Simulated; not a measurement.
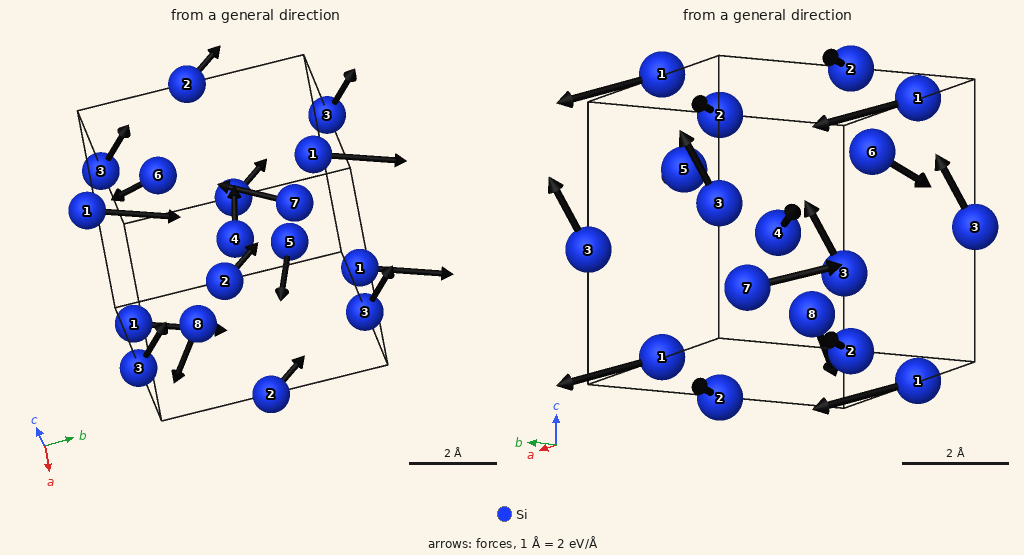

An orthographic spheres-only view of the structure, from two general directions. The outline marks the simulation cell. The arrows are the computed forces on the atoms.

System: Si. The calculation: DFT LDA, scalar-relativistic, plane waves, PAW, with 420 eV cutoff, k-point mesh 6×6×6, Gaussian smearing of 0.05 eV, no spin polarisation.

> Would an optimiser stop at this geometry?

No. The atoms still feel forces of up to about 3.6 eV/Å, far above a usual threshold of 0.01 to 0.03 eV/Å.

> Which atom feels the largest force?

Si1, about 3.6 eV/Å.

The structure was taken from a measured structure from the Crystallography Open Database. The cell was then strained or its atoms displaced on purpose. It was run through an electronic-structure code as a DFT input.

The LDA single point behind this (8 atoms in its input) took 54 s on one thread of Intel Xeon at 2.7 GHz, with a peak memory of 0.59 GiB. The host was shared, so the time is rough. The program was a development build.
